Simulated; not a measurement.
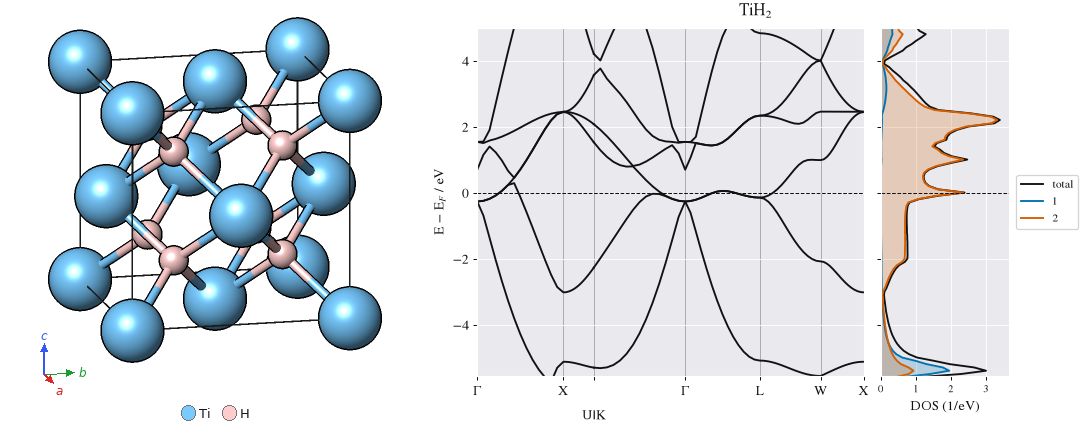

Band structure and density of states, beside the structure. Energies are counted from the Fermi level. The partial curves are projected on Löwdin-orthogonalised atomic shells.

Calculation on TiH2, space group Fm-3m, 3 atoms in the cell.

Computed with an electronic-structure code: DFT PBEsol, scalar-relativistic, plane waves, PAW, no spin polarisation, 16×16×16 k mesh, 420 eV cutoff.

Question: The numbered curves are projections. Which is which? The candidates: H 1s, Ti 3d.

Answer: 1 is H 1s; 2 is Ti 3d.

Question: Metal, semiconductor or insulator?

Answer: A metal: 2 bands cross the Fermi level along this path.

Timing: the PBEsol single point behind this (3 atoms in its input) took 23 s of wall time on one thread of Arm Neoverse V1. The host was shared, and the program was a development build.
